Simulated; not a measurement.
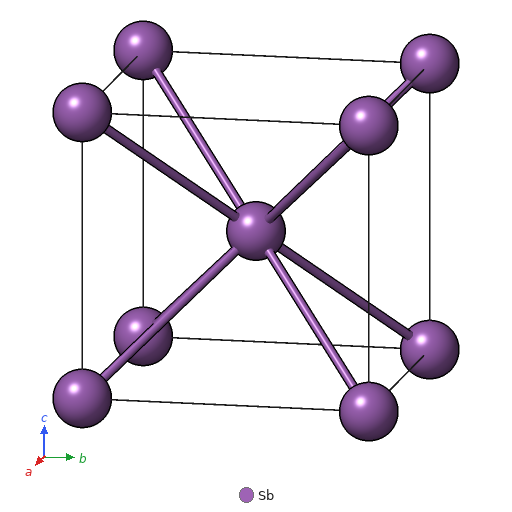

System: Sb, space group Im-3m (No. 229). The picture shows the conventional cell.

The given structure:
```yaml
crystal:
  lattice:
    - [-1.87134, 1.87134, 1.87134]
    - [1.87134, -1.87134, 1.87134]
    - [1.87134, 1.87134, -1.87134]
  atoms:
    - { symbol: Sb, position: [0.00000, 0.00000, 0.00000] }
```

Calculation: all-electron LAPW DFT, no spin polarisation; energies at scaled volumes of the given cell, shape and fractions fixed, counted from the fit's minimum, third-order Birch-Murnaghan fit. Level: r2SCAN.

```json
{"setting": "k mesh", "value": "10×10×10"}
{"setting": "occupations", "value": "Fermi–Dirac"}
{"setting": "smearing width", "value": "0.05 eV"}
{"setting": "potentials", "value": "all electron LAPW, scalar relativistic"}
{"setting": "program settings", "value": "basis error eV/atom 0.001"}
```

What does the calculation give for the energy against volume? The volume takes the values 24.64, 25.16, 25.69, 26.21, 26.74, 27.26, 27.79 Å³/atom.

A third-order Birch–Murnaghan fit gives V0 = 27.22 Å³/atom, B0 = 61.4 GPa and B′ = 4.1. The energy is 55.41 meV/atom at volume 24.64 Å³/atom and 2.20 meV/atom at 27.79 Å³/atom; the lowest computed point is at volume 27.26 Å³/atom (0.01 meV/atom), and no other minimum shows.

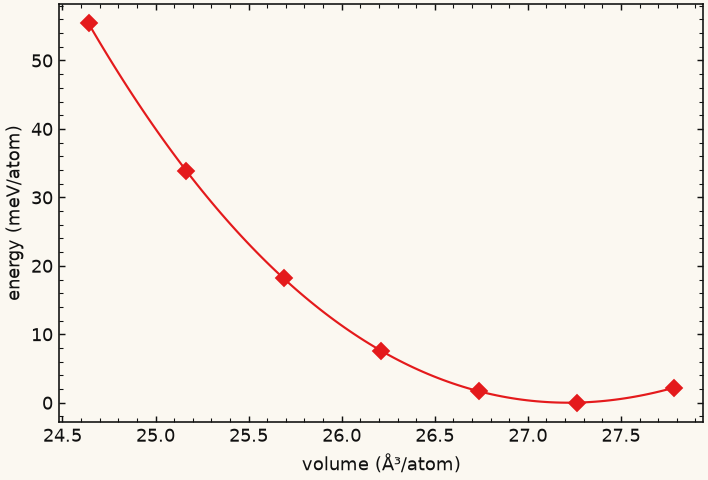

Timing: a run of the r2SCAN equation of state behind this took 12 s of wall time on one thread of AMD EPYC 9R45 (Zen 5). The host was shared, and the program was a development build.
